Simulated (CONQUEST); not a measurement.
**Run report: MgS, geometry relaxation (part 1 of 4)**

MgS (8 atoms in the cell), computed with Kohn-Sham DFT of a periodic cell, WC, PseudoDojo NC PBEsol, no spin polarisation (CONQUEST 1.3).

The structure derives from a Materials Project entry. It belongs to a series of runs on one base structure; here: atoms moved at random by about 0.05 A.

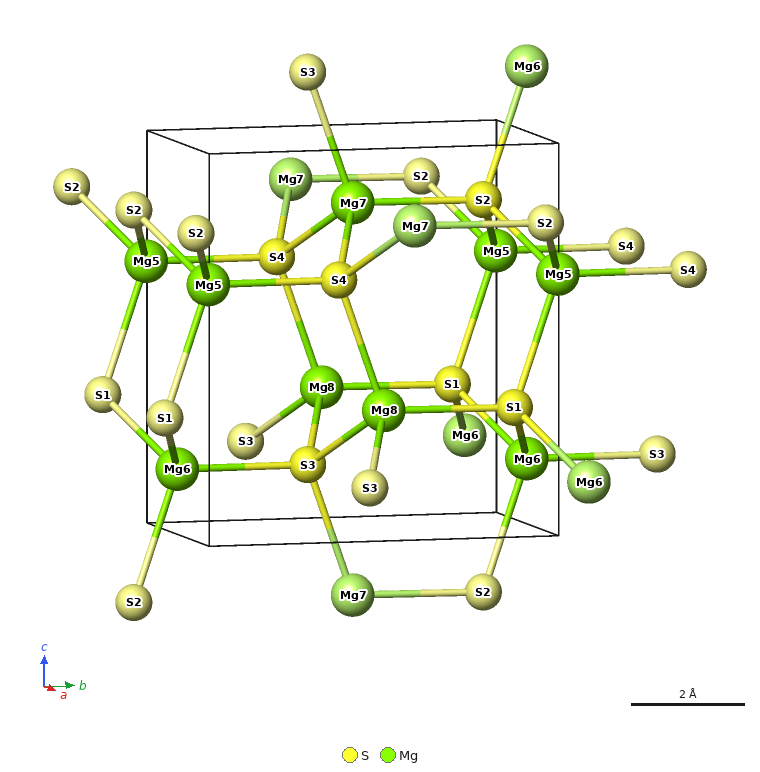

Figure 1. The structure as given in the input (ball-and-stick view of the cell of the calculation, seen slightly off an axis; neighbours outside the cell are drawn fainter; atoms are numbered from 1 in the order of the input). Near neighbours in the crystal (not all of them lie inside the picture): S has 4 Mg at 2.39 to 2.49 Å; Mg has 4 S at 2.39 to 2.49 Å.

**Input**
```
IO.Title MgS
IO.Coordinates coords.dat
IO.FractionalAtomicCoords F
IO.Iprint 2
IO.Iprint_init 1
General.NumberOfSpecies 2
General.PseudopotentialType hamann
General.FunctionalType 104
General.DifferentFunctional T
AtomMove.TypeOfRun cg
Grid.GridCutoff 80
DM.SolutionMethod diagon
Diag.MPMesh T
Diag.GammaCentred T
Diag.MPMeshX 4
Diag.MPMeshY 3
Diag.MPMeshZ 3
Diag.kT 0.00734986
minE.SCTolerance 1e-7
Diag.SmearingType 1
Diag.MPOrder 1
SC.MaxIters 100
IO.AtomChargeOutput T
AtomMove.NumSteps 25
AtomMove.WriteExtXYZ T
AtomMove.OutputFreq 1
AtomMove.WriteXSF F
IO.Iprint_SC 1
IO.Iprint_DM 1
AtomMove.MaxForceTol 1e-3
AtomMove.OptCell T
AtomMove.OptCellMethod 3
AtomMove.StressTolerance 0.2
AtomMove.CGLineMin safe
%block ChemicalSpeciesLabel
1 32.070 S
2 24.310 Mg
%endblock
```

Run on 1 thread of Intel Xeon (Granite Rapids), 64 GiB of memory available, shared host.

Command:
```bash
OMP_NUM_THREADS=1 Conquest
```

**The program's output**
```
Simulation cell dimensions:     7.6243 a0 x    12.1553 a0 x    13.2057 a0

      Atomic coordinates (a0)
         Atom         X         Y         Z  Species
            1    0.0504   10.6036    4.3691        1
            2    3.8626   10.6036   10.9720        1
            3    3.7873    4.5157    2.2213        1
            4    7.5995    4.5157    8.8242        1
            5    0.0122   12.1250    8.8086        2
            6    3.8244   12.1250    2.2057        2
            7    3.7597    6.0880   10.9902        2
            8    7.5719    6.0880    4.3873        2

         Monkhorst-Pack mesh:   4 x   3 x   3 gamma-centred
        This calculation includes non-local pseudopotentials,
         with a maximum core radius of      9.03060065

    Job title: MgS
    Job to be run: Combined CG atomic and cell relaxation

    Ground state search:
      Support functions represented with PAO basis
      1:1 PAO to SF mapping
      Non-spin-polarised electrons
      Solving for the K matrix using diagonalisation
      Using order  1 Methfessel-Paxton smearing

    Integration grid size:     32 x   60 x   60

    Integration grid spacing:  0.238 a0 x 0.203 a0 x 0.220 a0

    Number of species:  2
    --------------------------------------------------------
    |   #  mass (au)  Charge (e)  SF Rad (a0)  NSF  Label  |
    --------------------------------------------------------
    |   1     32.070       6.000        6.433    4  S      |
    |   2     24.310      10.000        9.292    5  Mg     |
    --------------------------------------------------------
          SCF tolerance:                 0.00000010
          SCF iterations:               100

    The functional used will be GGA WC

    Minimum blocs/proc is     1800. Maximum blocs/proc is     1800
    set_atom_dens: In set_atomic_density, electrons :      64.000000000000

    Screened ion int: energy:    -213.111469816489 Ha

    full_cg_run: starting relaxation with safemin line minimisation
    full_cg_run: tolerance:   0.0010Ha/a0 maximum steps:   25
          [... energies of 7 SCF cycles ...]
      PulayMixSC: Reached SCF tolerance of  0.11253E-07 after      7 iterations
      | Number of electrons      =        64.000038
      | GS Energy with kT -> 0   =      -281.554128897689168 Ha
      | Free Energy as E-TS      =      -281.553945813330529 Ha
      |* Harris-Foulkes energy   =      -281.554495066406503 Ha
      |* DFT total energy        =      -281.554495066403433 Ha

      force: Forces on atoms (Ha/a0)
      force:  Atom   X              Y              Z
      force:     1  -0.0027900310   0.0071094608   0.0023824450
      force:     2  -0.0027900310   0.0071094608   0.0023824450
      force:     3  -0.0012367704   0.0081948319  -0.0021115299
      force:     4  -0.0012367704   0.0081948319  -0.0021115299
      force:     5   0.0145657580  -0.0239322775   0.0017207136
      force:     6   0.0145657580  -0.0239322775   0.0017207136
      force:     7  -0.0340974839  -0.0059864515  -0.0068678401
      force:     8  -0.0340974839  -0.0059864515  -0.0068678401

      force: Maximum force :        0.03409748(Ha/a0) on atom         7 in x direction
      force: Force Residual:        0.02329521 Ha/a0
      force: Total stress:         -0.35848605    -2.84291059     0.78663953 GPa
      force: Average pressure:      0.80491904 GPa

      get_E_and_F: Change in energy during last step of electronic optimisation: -0.20008E-06

    GeomOpt - Iter:    0 MaxF:   0.03409748 Ha/a0 H:    -281.55449507 Ha MaxS:   2.84291059 GPa

      safemin_full: seeking bracketing triplet of points

          [... energies of 6 SCF cycles ...]
      PulayMixSC: Reached SCF tolerance of  0.73044E-07 after      6 iterations
      | Number of electrons      =        64.000052
      | GS Energy with kT -> 0   =      -281.492186417833807 Ha
      | Free Energy as E-TS      =      -281.492122742605204 Ha
      |* Harris-Foulkes energy   =      -281.492313768291069 Ha
      |* DFT total energy        =      -281.492313768230133 Ha
      get_E_and_F: Change in energy during last step of electronic optimisation: -0.15926E-06
          [... energies of 6 SCF cycles ...]
      PulayMixSC: Reached SCF tolerance of  0.60179E-07 after      6 iterations
      | Number of electrons      =        64.000038
      | GS Energy with kT -> 0   =      -281.545701344641202 Ha
      | Free Energy as E-TS      =      -281.545633822832599 Ha
      |* Harris-Foulkes energy   =      -281.545836388258465 Ha
      |* DFT total energy        =      -281.545836388114139 Ha
      get_E_and_F: Change in energy during last step of electronic optimisation:  0.23088E-06
          [... energies of 5 SCF cycles ...]
      PulayMixSC: Reached SCF tolerance of  0.92761E-07 after      5 iterations
      | Number of electrons      =        64.000038
      | GS Energy with kT -> 0   =      -281.557871895697303 Ha
      | Free Energy as E-TS      =      -281.557761017228188 Ha
      |* Harris-Foulkes energy   =      -281.558093652635421 Ha
      |* DFT total energy        =      -281.558093652481944 Ha
      get_E_and_F: Change in energy during last step of electronic optimisation: -0.59593E-06
          [... energies of 5 SCF cycles ...]
      PulayMixSC: Reached SCF tolerance of  0.98503E-07 after      5 iterations
      | Number of electrons      =        64.000038
      | GS Energy with kT -> 0   =      -281.545701470817619 Ha
      | Free Energy as E-TS      =      -281.545633947943941 Ha
      |* Harris-Foulkes energy   =      -281.545836516564975 Ha
      |* DFT total energy        =      -281.545836516408372 Ha
      get_E_and_F: Change in energy during last step of electronic optimisation:  0.10990E-06

      safemin_full: Interpolating minimum

          [... energies of 5 SCF cycles ...]
      PulayMixSC: Reached SCF tolerance of  0.92685E-07 after      5 iterations
      | Number of electrons      =        64.000035
      | GS Energy with kT -> 0   =      -281.559736866060518 Ha
      | Free Energy as E-TS      =      -281.559601369500911 Ha
      |* Harris-Foulkes energy   =      -281.560007859179620 Ha
      |* DFT total energy        =      -281.560007859025518 Ha

      force: Forces on atoms (Ha/a0)
      force:  Atom   X              Y              Z
      force:     1  -0.0007954971  -0.0017934491   0.0018663443
      force:     2  -0.0007954971  -0.0017934490   0.0018663443
      force:     3  -0.0058789839  -0.0004935492  -0.0039705937
      force:     4  -0.0058789839  -0.0004935492  -0.0039705937
      force:     5   0.0278199333   0.0253921636   0.0061316779
      force:     6   0.0278199333   0.0253921635   0.0061316780
      force:     7   0.0107206733  -0.0100661974  -0.0061300601
      force:     8   0.0107206733  -0.0100661974  -0.0061300601

      force: Maximum force :        0.02781993(Ha/a0) on atom         5 in x direction
      force: Force Residual:        0.02102410 Ha/a0
      force: Total stress:         -1.88283249    -0.24469391    -0.35316471 GPa
      force: Average pressure:      0.82689704 GPa

      get_E_and_F: Change in energy during last step of electronic optimisation: -0.12585E-06

      safemin_full: exit after    3 iterations with enthalpy     -281.5600078592 Ha

      Simulation cell dimensions:     7.6285 a0 x    12.2075 a0 x    13.1900 a0

      Atomic coordinates (a0)
         Atom         X         Y         Z  Species
            1    0.0446   10.6875    4.3790        1
            2    3.8588   10.6875   10.9740        1
            3    3.7867    4.5793    2.2053        1
            4    7.6010    4.5793    8.8003        1
            5    0.0430   12.0480    8.8090        2
            6    3.8573   12.0480    2.2140        2
            7    3.6897    6.0819   10.9336        2
            8    7.5039    6.0819    4.3386        2

    GeomOpt - Iter:    1 MaxF:   0.02781993 Ha/a0 H:    -281.56000786 Ha MaxS:   1.88283249 GPa/
    Force Residual:              0.02102410 Ha/a0
    Maximum force:               0.02781993 Ha/a0
    Force tolerance:             0.00100000 Ha/a0
    Maximum stress:              1.88283249 GPa
    Stress tolerance:            0.20000000 GPa
    Change in stress:            0.59432896 GPa
    Enthalpy change:            -0.00551279 Ha
    Enthalpy tolerance:          0.00001000 Ha

      safemin_full: seeking bracketing triplet of points

          [... energies of 5 SCF cycles ...]
      PulayMixSC: Reached SCF tolerance of  0.83903E-07 after      5 iterations
      | Number of electrons      =        64.000040
      | GS Energy with kT -> 0   =      -281.562999235703842 Ha
      | Free Energy as E-TS      =      -281.562911484460471 Ha
      |* Harris-Foulkes energy   =      -281.563174738190639 Ha
      |* DFT total energy        =      -281.563174738099178 Ha
      get_E_and_F: Change in energy during last step of electronic optimisation:  0.15367E-06
          [... energies of 5 SCF cycles ...]
      PulayMixSC: Reached SCF tolerance of  0.68186E-07 after      5 iterations
      | Number of electrons      =        64.000048
      | GS Energy with kT -> 0   =      -281.556437409167359 Ha
      | Free Energy as E-TS      =      -281.556368856554741 Ha
      |* Harris-Foulkes energy   =      -281.556574514392651 Ha
      |* DFT total energy        =      -281.556574514324325 Ha
      get_E_and_F: Change in energy during last step of electronic optimisation:  0.13487E-06

      safemin_full: Interpolating minimum

          [... energies of 5 SCF cycles ...]
      PulayMixSC: Reached SCF tolerance of  0.84469E-07 after      5 iterations
      | Number of electrons      =        64.000040
      | GS Energy with kT -> 0   =      -281.563097493046769 Ha
      | Free Energy as E-TS      =      -281.563002615375410 Ha
      |* Harris-Foulkes energy   =      -281.563287248389543 Ha
      |* DFT total energy        =      -281.563287248270456 Ha

      force: Forces on atoms (Ha/a0)
      force:  Atom   X              Y              Z
      force:     1   0.0029959094  -0.0038025269   0.0022526523
      force:     2   0.0029959094  -0.0038025269   0.0022526523
      force:     3  -0.0074231585  -0.0036247393  -0.0052338525
      force:     4  -0.0074231585  -0.0036247393  -0.0052338525
      force:     5   0.0073490717   0.0128128986   0.0060514210
      force:     6   0.0073490715   0.0128128986   0.0060514209
      force:     7   0.0228721679  -0.0028809487   0.0054456715
      force:     8   0.0228721679  -0.0028809487   0.0054456715

      force: Maximum force :        0.02287217(Ha/a0) on atom         7 in x direction
      force: Force Residual:        0.01532999 Ha/a0
      force: Total stress:         -2.30974909     0.52711120    -0.69283954 GPa
      force: Average pressure:      0.82515915 GPa

      get_E_and_F: Change in energy during last step of electronic optimisation: -0.82164E-06

      safemin_full: exit after    3 iterations with enthalpy     -281.5632872484 Ha

      Simulation cell dimensions:     7.6442 a0 x    12.2393 a0 x    13.1857 a0

      Atomic coordinates (a0)
         Atom         X         Y         Z  Species
            1    0.0403   10.7307    4.3933        1
            2    3.8624   10.7307   10.9861        1
            3    3.7854    4.6142    2.1816        1
            4    7.6075    4.6142    8.7744        1
            5    0.0967   12.0927    8.8361        2
            6    3.9188   12.0927    2.2433        2
            7    3.6712    6.0459   10.8819        2
            8    7.4933    6.0459    4.2891        2

    GeomOpt - Iter:    2 MaxF:   0.02287217 Ha/a0 H:    -281.56328725 Ha MaxS:   2.30974909 GPa/
    Force Residual:              0.01532999 Ha/a0
    Maximum force:               0.02287217 Ha/a0
    Force tolerance:             0.00100000 Ha/a0
    Maximum stress:              2.30974909 GPa
    Stress tolerance:            0.20000000 GPa
    Change in stress:           -0.31493717 GPa
    Enthalpy change:            -0.00327939 Ha
    Enthalpy tolerance:          0.00001000 Ha

      safemin_full: seeking bracketing triplet of points

          [... energies of 5 SCF cycles ...]
      PulayMixSC: Reached SCF tolerance of  0.58595E-07 after      5 iterations
      | Number of electrons      =        64.000047
      | GS Energy with kT -> 0   =      -281.565072766357844 Ha
      | Free Energy as E-TS      =      -281.564979435959231 Ha
      |* Harris-Foulkes energy   =      -281.565259427155013 Ha
      |* DFT total energy        =      -281.565259427123124 Ha
      get_E_and_F: Change in energy during last step of electronic optimisation: -0.42269E-06
          [... energies of 5 SCF cycles ...]
      PulayMixSC: Reached SCF tolerance of  0.59773E-07 after      5 iterations
      | Number of electrons      =        64.000050
      | GS Energy with kT -> 0   =      -281.564763485567312 Ha
      | Free Energy as E-TS      =      -281.564661687191290 Ha
      |* Harris-Foulkes energy   =      -281.564967082319356 Ha
      |* DFT total energy        =      -281.564967082285420 Ha
      get_E_and_F: Change in energy during last step of electronic optimisation:  0.19617E-06

      safemin_full: Interpolating minimum

          [... energies of 5 SCF cycles ...]
      PulayMixSC: Reached SCF tolerance of  0.36844E-07 after      5 iterations
      | Number of electrons      =        64.000050
      | GS Energy with kT -> 0   =      -281.565221453598497 Ha
      | Free Energy as E-TS      =      -281.565125817339037 Ha
      |* Harris-Foulkes energy   =      -281.565412726117358 Ha
      |* DFT total energy        =      -281.565412726103261 Ha

      force: Forces on atoms (Ha/a0)
      force:  Atom   X              Y              Z
      force:     1   0.0052948149  -0.0026373790   0.0031088411
      force:     2   0.0052948149  -0.0026373789   0.0031088410
      force:     3  -0.0045981703  -0.0036318945  -0.0023909115
      force:     4  -0.0045981703  -0.0036318945  -0.0023909115
      force:     5  -0.0143975751   0.0017020470   0.0004853442
      force:     6  -0.0143975751   0.0017020471   0.0004853439
      force:     7   0.0133948857   0.0046334532   0.0038995680
      force:     8   0.0133948857   0.0046334532   0.0038995680

      force: Maximum force :        0.01439758(Ha/a0) on atom         6 in x direction
      force: Force Residual:        0.01130517 Ha/a0
      force: Total stress:         -1.69301748     0.45427960    -0.68373971 GPa
      force: Average pressure:      0.64082586 GPa

      get_E_and_F: Change in energy during last step of electronic optimisation: -0.21170E-06

      safemin_full: exit after    3 iterations with enthalpy     -281.5654127261 Ha

      Simulation cell dimensions:     7.6691 a0 x    12.2491 a0 x    13.1924 a0

      Atomic coordinates (a0)
         Atom         X         Y         Z  Species
            1    0.0423   10.7338    4.4124        1
            2    3.8769   10.7338   11.0086        1
            3    3.7831    4.6168    2.1502        1
            4    7.6176    4.6168    8.7464        1
            5    0.1338   12.1534    8.8799        2
            6    3.9684   12.1534    2.2838        2
            7    3.7010    6.0149   10.8853        2
            8    7.5356    6.0149    4.2891        2

    GeomOpt - Iter:    3 MaxF:   0.01439758 Ha/a0 H:    -281.56541273 Ha MaxS:   1.69301748 GPa/
    Force Residual:              0.01130517 Ha/a0
    Maximum force:               0.01439758 Ha/a0
    Force tolerance:             0.00100000 Ha/a0
    Maximum stress:              1.69301748 GPa
    Stress tolerance:            0.20000000 GPa
    Change in stress:            0.33233084 GPa
    Enthalpy change:            -0.00212548 Ha
    Enthalpy tolerance:          0.00001000 Ha

      safemin_full: seeking bracketing triplet of points

          [... energies of 5 SCF cycles ...]
      PulayMixSC: Reached SCF tolerance of  0.52686E-07 after      5 iterations
      | Number of electrons      =        64.000052
      | GS Energy with kT -> 0   =      -281.566083707204371 Ha
      | Free Energy as E-TS      =      -281.565970748667894 Ha
      |* Harris-Foulkes energy   =      -281.566309624277267 Ha
      |* DFT total energy        =      -281.566309624252654 Ha
      get_E_and_F: Change in energy during last step of electronic optimisation: -0.61328E-06
          [... energies of 5 SCF cycles ...]
      PulayMixSC: Reached SCF tolerance of  0.54222E-07 after      5 iterations
      | Number of electrons      =        64.000047
      | GS Energy with kT -> 0   =      -281.565852507814498 Ha
      | Free Energy as E-TS      =      -281.565720336770312 Ha
      |* Harris-Foulkes energy   =      -281.566116849902812 Ha
      |* DFT total energy        =      -281.566116849871491 Ha
      get_E_and_F: Change in energy during last step of electronic optimisation: -0.25219E-06

      safemin_full: Interpolating minimum

          [... energies of 5 SCF cycles ...]
      PulayMixSC: Reached SCF tolerance of  0.33968E-07 after      5 iterations
      | Number of electrons      =        64.000052
      | GS Energy with kT -> 0   =      -281.566125764723097 Ha
      | Free Energy as E-TS      =      -281.566006641414560 Ha
      |* Harris-Foulkes energy   =      -281.566364011340170 Ha
      |* DFT total energy        =      -281.566364011329313 Ha
```

Time and hardware: the WC cell relaxation behind this took 4.1 min of wall time on one thread of Intel Xeon 6975P-C (Granite Rapids). The machine was shared with other jobs.
